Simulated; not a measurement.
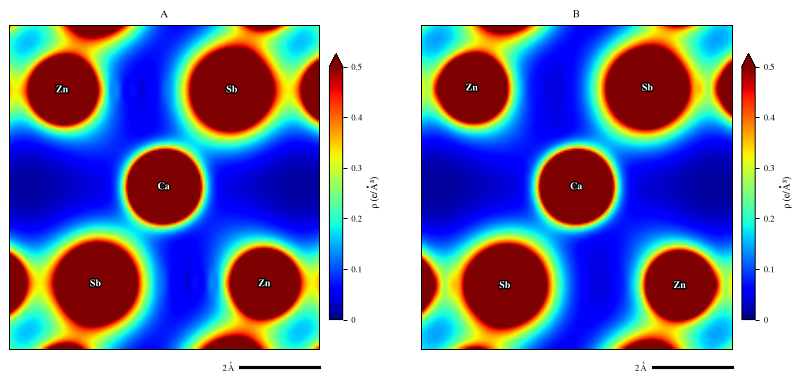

CaZn2Sb2. The valence charge density (pseudo) of two cells that differ in size and shape, on the (110) plane of each (indices in the axes of the calculation cell), at one length scale and on one colour scale: B has 23.3 Å³ an atom and A 21.8.

Space group P-3m1.

Computed with DFT PBEsol, scalar-relativistic, plane waves, PAW.

In a PAW calculation such maps are meaningful between the atoms, not at the nuclei.

The larger cell:

```cif
data_structure
_symmetry_space_group_name_H-M 'P 1'
_symmetry_Int_Tables_number 1
_cell_length_a 4.3325
_cell_length_b 4.3325
_cell_length_c 7.1547
_cell_angle_alpha 90.000
_cell_angle_beta 90.000
_cell_angle_gamma 120.000
_cell_volume 116.31
loop_
_atom_site_label
_atom_site_type_symbol
_atom_site_fract_x
_atom_site_fract_y
_atom_site_fract_z
_atom_site_occupancy
Ca1 Ca 0.00000 0.00000 0.00000 1
Zn1 Zn 0.33333 0.66667 0.63201 1
Zn2 Zn 0.66667 0.33333 0.36799 1
Sb1 Sb 0.33333 0.66667 0.25248 1
Sb2 Sb 0.66667 0.33333 0.74752 1
```

The smaller cell: a = 4.252 Å, b = 4.252 Å, c = 6.954 Å, α = 90.00°, β = 90.00°, γ = 120.00°.

Question: What does the compression do to the bonding and the properties?

Answer: From the larger cell to the smaller, the shortest Ca–Sb contact goes from 3.09 to 3.00 Å, and the density at its midpoint from 0.18 to 0.2 e/Å³; the pressure goes from 3.5 to 8 GPa.

Timing: of two timed runs behind this (PBEsol fixed-volume relaxation; inputs of 5 atoms), the shorter needed 2.2 min of wall time and the longer 2.4 min, on 2 threads of Intel Xeon at 2.5 GHz (Skylake/Cascade Lake). Launch command: `dft run input.yaml --threads 2 --pin off --max-ram 5120MiB --backend cpu --events-out ev --progress --plain --runs-dir out`. The hosts were shared, so the times are rough. The program was a development build.
